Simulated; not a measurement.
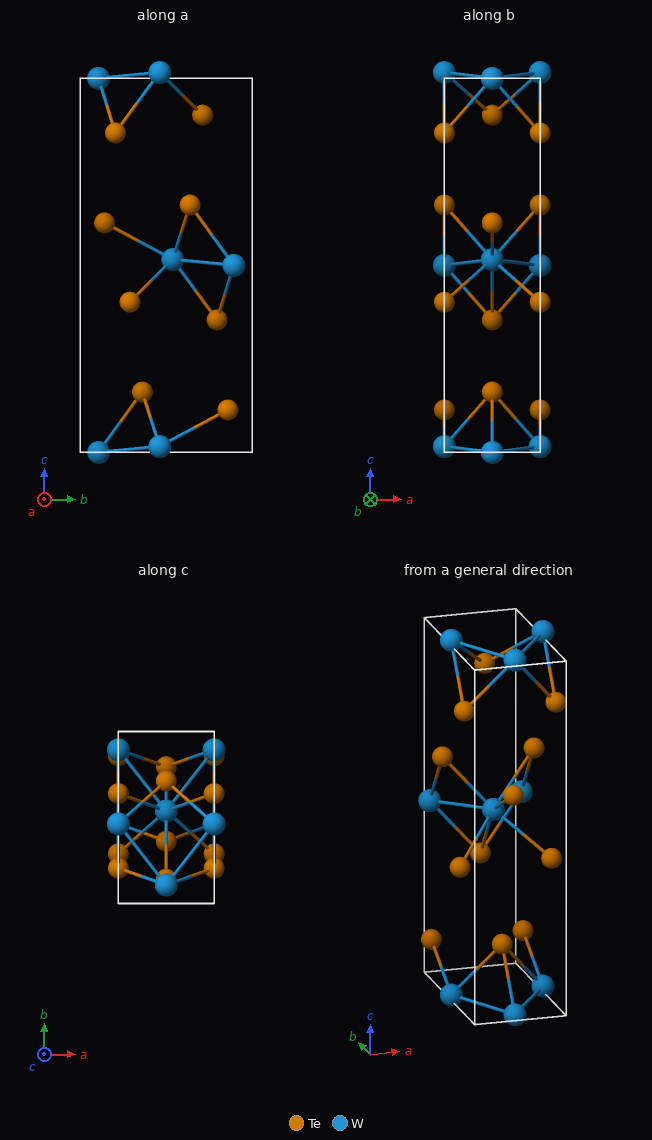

The image is a ball-and-stick drawing of a crystal, viewed along the a axis, along the b axis, along the c axis and from a general direction. The box is the conventional unit cell; atoms on or close to its faces, edges and corners are drawn wherever they repeat.

Bonding distances used: Te–W up to 3.48 Å, W–W up to 2.98 Å (cut-off distances).

Q: Count the atoms and give the formula.

A: Te2W. The cell holds 8 Te, 4 W, counting shared atoms by their share.

Q: What are the neighbours of W?

A: Six Te and two W. Some metal-metal contacts may not be counted.

Q: What is Te bonded to?

A: Three W in a trigonal pyramidal arrangement.

Q: What is the topology of the bonding, in broad terms?

A: The contacts within bonding distance build Te2W layers parallel to (001).

Source of the structure: a structure as deposited in the Crystallography Open Database. What is shown is the relaxed result from the program, DFT, PBE-D3(BJ), plane waves, PAW.

Timing: the PBE-D3(BJ) relaxation behind this (12 atoms in its input) took 2.6 min (wall time) on 4 threads of Arm Neoverse V1, with a peak memory of 1.3 GiB. The host was shared, and the program was a development build.
